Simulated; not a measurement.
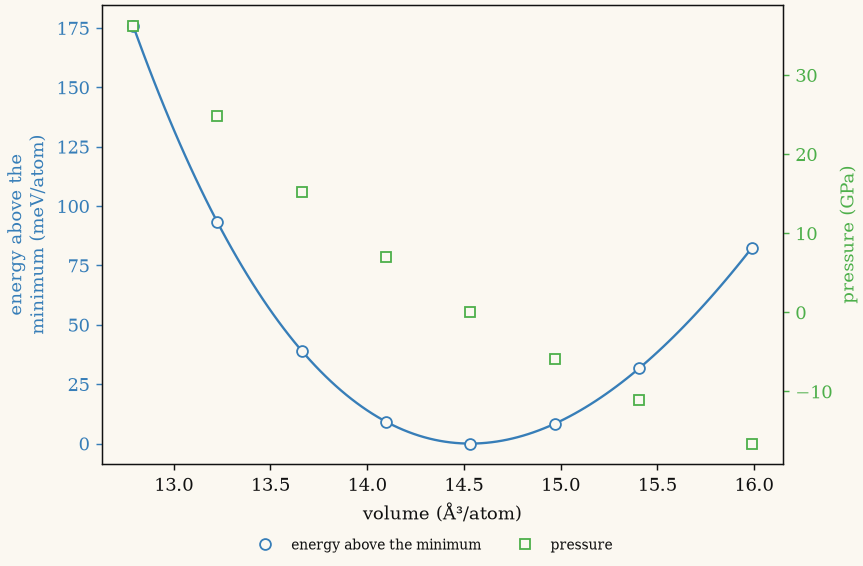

The plot gives the computed energy above the minimum and pressure against volume for MoP, space group P-6m2 (No. 187).

Cell as given: a = 3.242 Å, b = 3.242 Å, c = 3.194 Å, α = 90.00°, β = 90.00°, γ = 120.00°; 2 atoms.

How it was computed, with an electronic-structure code: third-order Birch-Murnaghan fit to density functional energies at scaled volumes of the given relaxed cell, shape and atoms relaxed at each volume; energies count from the fitted minimum; plane waves with PAW datasets, Γ-centred k mesh. Level: PBE, no spin polarisation.

```csv
setting,value
wave cutoff,420 eV
k mesh,15×15×14
occupations,Gaussian
smearing width,0.1 eV
```

Give the values behind the plot as a table.

```
volume (Å³/atom)  energy above the minimum (meV/atom)  pressure (GPa)
          12.790                                175.9           36.25
          13.226                                 93.2           24.88
          13.662                                 39.0           15.22
          14.098                                  9.2            6.99
          14.534                                  0.0            0.00
          14.970                                  8.4           -5.96
          15.406                                 31.7          -11.02
          15.988                                 82.3          -16.59
```

Wall times with 2 atoms in the input, where recorded: PBE fixed-volume relaxation (7 runs), 34 to 42 s each; PBE cell relaxation, 40 s. They ran on one thread of Arm Neoverse V2. Launch command: `dft run input.yaml --threads 1 --pin off --max-ram 2560MiB --backend cpu --events-out ev --progress --plain --runs-dir out`. This isn't a like-for-like benchmark. The hosts were shared, and the program was a development build.
